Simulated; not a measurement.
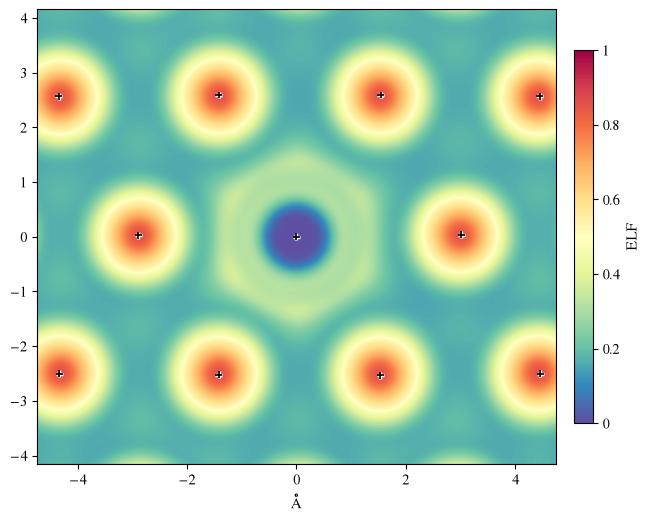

The ELF on a plane through atoms (crosses mark nuclei in the plane).

Computed with DFT PBE, scalar-relativistic, plane waves, PAW.

Candidates:
A. Ba₄Ti₄HO₁₁ (cell with a defect), a = 6.96 Å, b = 6.96 Å, c = 6.96 Å, α = 109.47°, β = 109.47°, γ = 109.47°. Spin-polarised.
B. Rh₁₆O (slab), a = 5.42 Å, b = 5.42 Å, c = 25.63 Å, α = 90.00°, β = 90.00°, γ = 120.00°. Relaxed with some atoms or directions held in place (force components of up to 0.6 eV/Å remain); computed without spin polarisation.
C. Ag₂₅Sn (cell with a defect), a = 8.80 Å, b = 8.80 Å, c = 8.80 Å, α = 60.00°, β = 60.00°, γ = 60.00°. Computed without spin polarisation.

Which candidate gave the map?

Answer. Candidate C: Ag₂₅Sn on the (100) plane of the calculation cell, which holds Sn and Ag. Ag–Ag (2.91 Å): the ELF is about 0.15 at the midpoint: no shared electron pair shows on this line. Ag–Sn (2.89 Å): the ELF is about 0.30 at the midpoint; no localised pair shows between them.

Timing: 3 timed runs behind this (PBE relaxation; inputs of 17 to 26 atoms) took 62 s to 2.6 min of wall time each, on 2 to 4 threads of Intel Xeon 6975P-C (Granite Rapids) or Intel Xeon Platinum 8488C (Sapphire Rapids). The hosts were shared, so the times are rough. The program was a development build.
